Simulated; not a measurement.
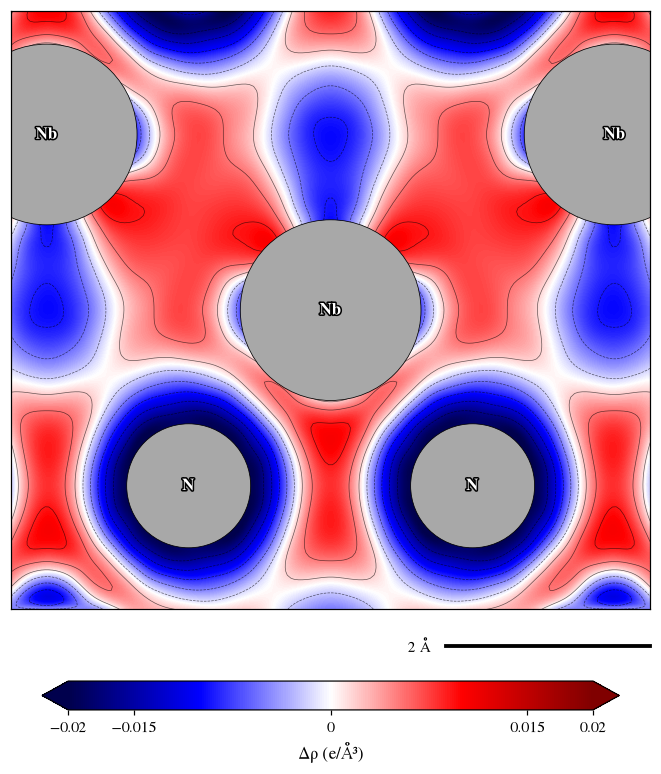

NbN. Difference of the valence pseudo-densities of two functionals at the same geometry, on the (110) plane of the calculation cell: PBE less r2SCAN.

Both computed with an electronic-structure code (plane waves, PAW), on the same k-point mesh. Grey discs cover the atomic cores.

Q: What does the difference map show?

A: Against r2SCAN, PBE gives less density around N (−0.016 e/Å³ on average at 0.8 Å from the nucleus).

Of two timed runs behind this (inputs of 4 atoms), the shorter took 49 s of wall time and the longer 86 s, on one thread of Arm Neoverse V2 or Intel Xeon at 2.7 GHz. The hosts were shared with other jobs. The program was a development build.
